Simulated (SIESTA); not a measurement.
## AlGaN2: 7 runs along one coordinate

System: AlGaN2 (4 atoms in the cell).
Method: Kohn-Sham DFT of a periodic cell, LDA, PseudoDojo 0.4 standard, converted to PSML, no spin polarisation (SIESTA 5.4.2).

The 7 runs differ only in the geometry, by an even scaling of the cell at fixed fractional positions. The structure derives from a Materials Project entry.

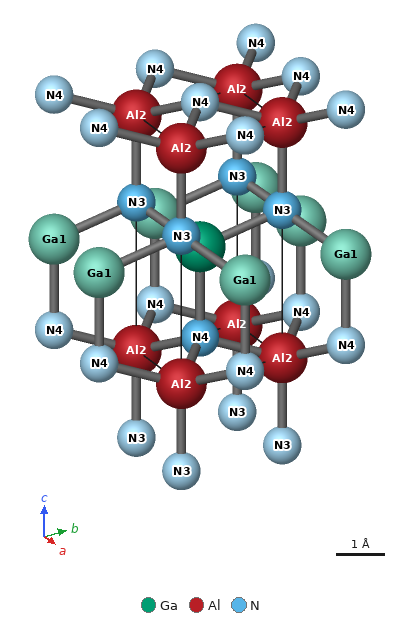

Figure 1. The structure of run 4 (ball-and-stick view of the cell of the calculation, seen slightly off an axis; neighbours outside the cell are drawn fainter; atoms are numbered from 1 in the order of the input). An atom can appear more than once, as a periodic image.

### Input of run 4
```
SystemName                      AlGaN2
SystemLabel                     AlGaN2
NumberOfSpecies                 3
NumberOfAtoms                   4
%block ChemicalSpeciesLabel
  1  31 Ga
  2  13 Al
  3   7 N
%endblock ChemicalSpeciesLabel

LatticeConstant                 1.0 Ang
%block LatticeVectors
     3.1452826441     0.0000000000     0.0000000000
    -1.5726413220     2.7238946718     0.0000000000
     0.0000000000     0.0000000000     5.0968937300
%endblock LatticeVectors
AtomicCoordinatesFormat         Fractional
%block AtomicCoordinatesAndAtomicSpecies
     0.6666666667     0.3333333333     0.4971742100  1  Ga
     0.0000000000     0.0000000000     0.9992637700  2  Al
     0.0000000000     0.0000000000     0.6281583900  3  N
     0.6666666667     0.3333333333     0.1118036400  3  N
%endblock AtomicCoordinatesAndAtomicSpecies

%block kgrid.MonkhorstPack
   10   0   0  0.0
    0  10   0  0.0
    0   0   5  0.0
%endblock kgrid.MonkhorstPack
XC.Functional                   LDA
XC.Authors                      PW92
PAO.BasisSize                   DZP
PAO.EnergyShift                 0.003 Ry
Mesh.Cutoff                     800 Ry
OccupationFunction              FD
ElectronicTemperature           0.05 eV
MaxSCFIterations                120
SCF.MustConverge                false
SCF.Mixer.Method                Pulay
SCF.Mixer.Weight                0.25
SCF.Mixer.History               8
SCF.DM.Tolerance                5.0e-05
SCF.H.Tolerance                 1.0e-03 eV
WriteForces                     true
Charge.Mulliken                 end
%block PAO.Basis
  Ga 4
  n=4 0 2
    6.549 0.000
  n=4 1 2
    9.260 0.000
  n=3 2 2
    3.582 0.000
  n=4 2 1
    9.260
%endblock PAO.Basis
```

Command:
```bash
siesta < AlGaN2.fdf > AlGaN2.out 2>&1
```

Lattice vectors (Å) and fractional positions of run 4:
```
   3.145283    0.000000    0.000000
  -1.572641    2.723895    0.000000
   0.000000    0.000000    5.096894
Ga  0.666667  0.333333  0.497174
Al  0.000000  0.000000  0.999264
N   0.000000  0.000000  0.628158
N   0.666667  0.333333  0.111804
```

Run 6 differs from it as follows:
```diff
-     3.1452826441     0.0000000000     0.0000000000
-    -1.5726413220     2.7238946718     0.0000000000
-     0.0000000000     0.0000000000     5.0968937300
+     3.1866726885     0.0000000000     0.0000000000
+    -1.5933363442     2.7597395017     0.0000000000
+     0.0000000000     0.0000000000     5.1639658128
```

### Results, with one run withheld

```csv
run,volume per atom (Å³),"free energy per atom, from the lowest run given (meV)",pressure (GPa),gap on the mesh (eV)
1,10.262,15.19,10.59,3.53
2,10.480,4.31,5.51,3.36
3,10.698,0.00,0.91,3.20
4,10.917,1.60,−3.17,3.04
5,11.135,8.50,−6.85,2.88
6,11.353,?,?,?
7,11.572,36.01,−13.09,2.58
```

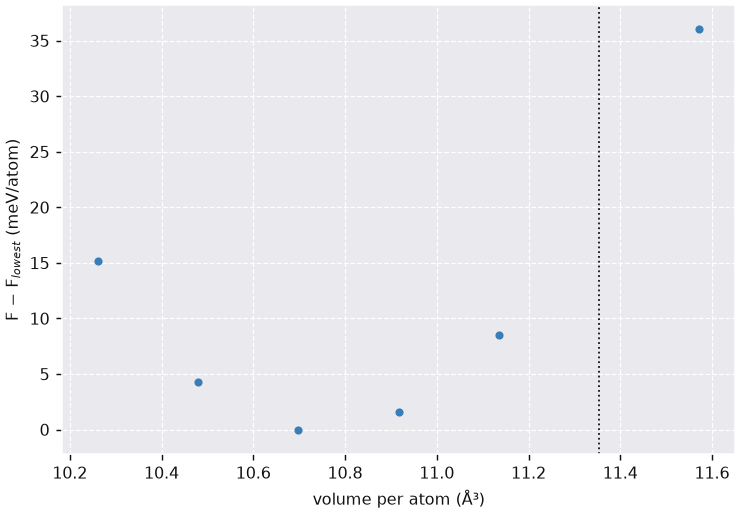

Figure 2. Free energy per atom of the runs given; the dotted line marks run 6.

Estimate the energy of run 6 from the others.

A cubic polynomial in V^(−2/3) (the Birch–Murnaghan form), fitted to the 6 runs given, misses them by at most 0.01 meV per atom. With x = V^(−2/3) − 0.20429 Å⁻², it reads F = 0.29982 − 801.76 x + 3.7104e+05 x² + 4.1728e+05 x³ (meV per atom). At run 6 it gives 20.10 meV per atom, and the run itself gives 20.12. The slope of the fit gives a pressure −dF/dV of −10.14 GPa there, and the run prints −10.15 GPa. The fit has its minimum at 10.745 Å³ per atom, where V d²F/dV² gives 208 GPa. Cell shape and fractional positions are held, so this is the stiffness under even scaling; the relaxed bulk modulus wasn't computed. The gap on the mesh goes, without turning, from 3.53 eV in run 1 to 2.58 eV in run 7; run 6 has 2.73 eV. These are gaps of this functional on this mesh, which can miss the band edges; they aren't the measured gap.

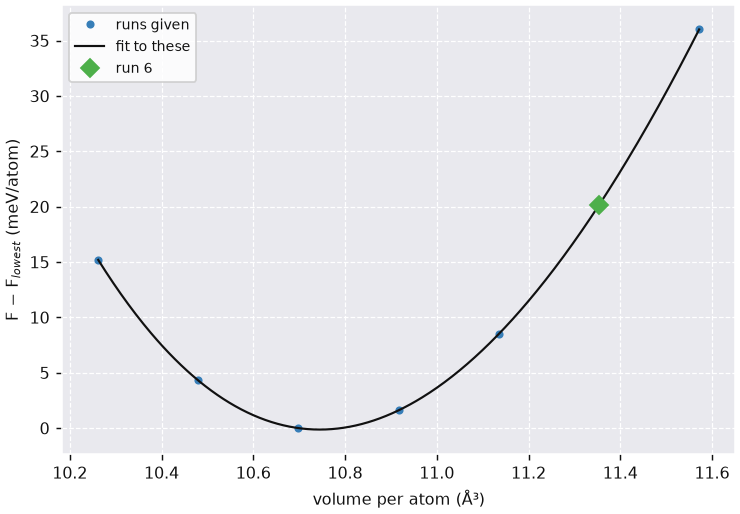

Figure 3. The fit and the withheld run.

### Some lines of the output (run 6)
```
[...]
outcell: Cell volume (Ang**3)        :     45.4139
stepf: Fermi-Dirac step function
siesta: Etot    =     -2703.337440
siesta: FreeEng =     -2703.337440
        iscf     Eharris(eV)        E_KS(eV)     FreeEng(eV)     dDmax    Ef(eV) dHmax(eV)
siesta: E_KS(eV) =            -2709.8110
siesta: E_KS - E_eggbox =     -2709.8110
siesta: Etot    =     -2709.811027
siesta: FreeEng =     -2709.811027
siesta:         Fermi =      -6.407366
siesta: Cell volume =         45.413911 Ang**3
    Orbital volume contribution        =           4.365758 eV
```

Notes: Points of doubt noted for this run: mulliken charges of long orbitals. With a small basis of atomic orbitals these values can differ much from converged plane-wave results.

Run times: 7 timed runs behind this (LDA single point; inputs of 4 atoms) needed 3.1 to 3.9 min of wall time each (median 3.5 min), on one thread of Arm Neoverse V1. The hosts were shared with other jobs.
